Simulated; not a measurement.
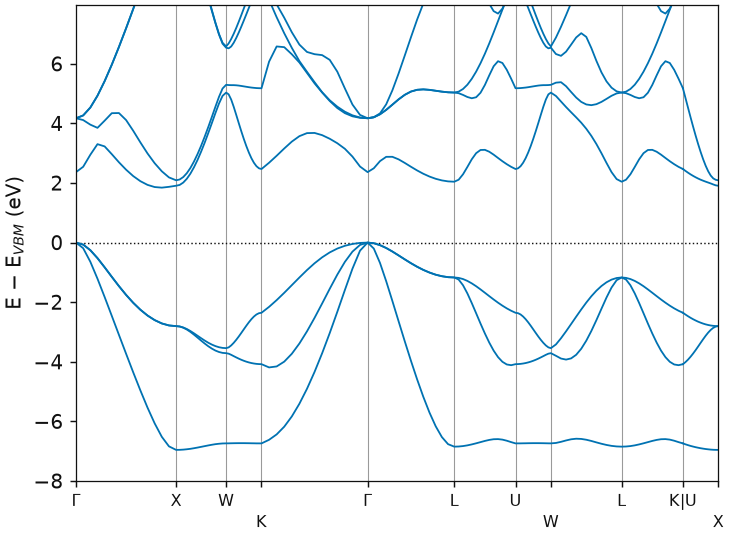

Band structure. Energies are counted from the top of the valence band.

### What lattice type does the k path imply?

A face-centred cubic lattice: the path Γ–X–W–K–Γ–L–U–W–L–K|U–X runs through the special points of its Brillouin zone.

System: zincblende GaP, space group F-43m (No. 216), 2 atoms in the primitive cell; cubic a = 5.451 Å.

Computed with an electronic-structure code: r2SCAN, built-in PAW, no spin polarisation, no spin-orbit coupling, 8×8×8 k mesh, 500 eV cutoff.

### Metal, semiconductor or insulator, and what is the gap?

The bands leave a gap. The gap along this path is 1.84 eV and indirect, from the valence-band top at Γ to the conduction-band bottom between Γ and X; the smallest direct gap is 2.37 eV, at Γ. At X the lowest conduction band lies only 0.06 eV higher.

### What are the direct gaps at U, L and W?

The direct gaps are 4.83 eV at U, 3.21 eV at L and 8.58 eV at W.

### How many bands meet at the valence-band top?

Three bands meet at the valence-band top at Γ: it is triply degenerate (spin aside).

### How much do the top valence band and the lowest conduction band disperse along the path?

The top valence band spans 3.5 eV and the lowest conduction band 3.2 eV.

The PAW data sets were made with another functional. Measured GaP has its conduction bottom near X; the order of its valleys hangs on the functional and the volume. LDA, GGA and most meta-GGA functionals understate gaps.

The r2SCAN band structure behind this (2 atoms in its input) took 15 s on 2 threads of Intel Xeon at 2.5 GHz (Skylake/Cascade Lake), with a peak memory of 0.45 GiB. The command was `dft run input.yaml --threads 2 --pin off --max-ram 5632MiB --backend cpu --events-out ev --progress --plain --runs-dir out`. The host was shared, so the time is rough. The program was a development build.
